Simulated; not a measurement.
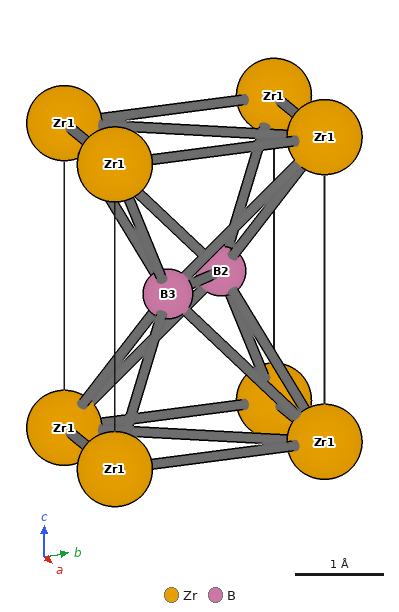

Reference structure: solid ZrB₂ (set up in P6/mmm). Style: ball-and-stick. Shown: the cell of the calculation, slightly off an axis.

These are results of an electronic-structure code, DFT PBE, scalar-relativistic, plane waves, PAW, not measurements. (plane-wave cutoff 420 eV; k-point mesh 15 × 15 × 12; occupations gaussian; smearing width 0.1 eV; no spin polarisation)

Now this is done to it. Every zirconium atom is replaced by yttrium, which gives YB2. Cell and atoms are relaxed again (to zero pressure within 0.1 GPa, forces under 0.01 eV/Å).

**Predict the response.**

The volume per atom goes from 10.28 to 12.10 Å³. It is metallic before and after. The volume changes by +17.7 %, with a = b 3.171 → 3.295 Å (+3.9 %), c 3.542 → 3.861 Å (+9.0 %). The space group stays P6/mmm (No. 191).

The changed structure in the same view:

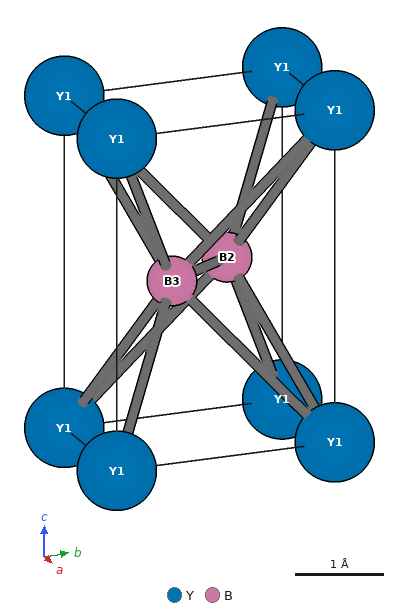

Timing: of two of the runs behind this (PBE cell relaxation; inputs of 3 atoms), the shorter took 7.5 s of wall time and the longer 36 s, on 1 to 4 threads of Arm Neoverse V2 (where recorded). Some hosts were shared, so the times are rough. The program was a development build.
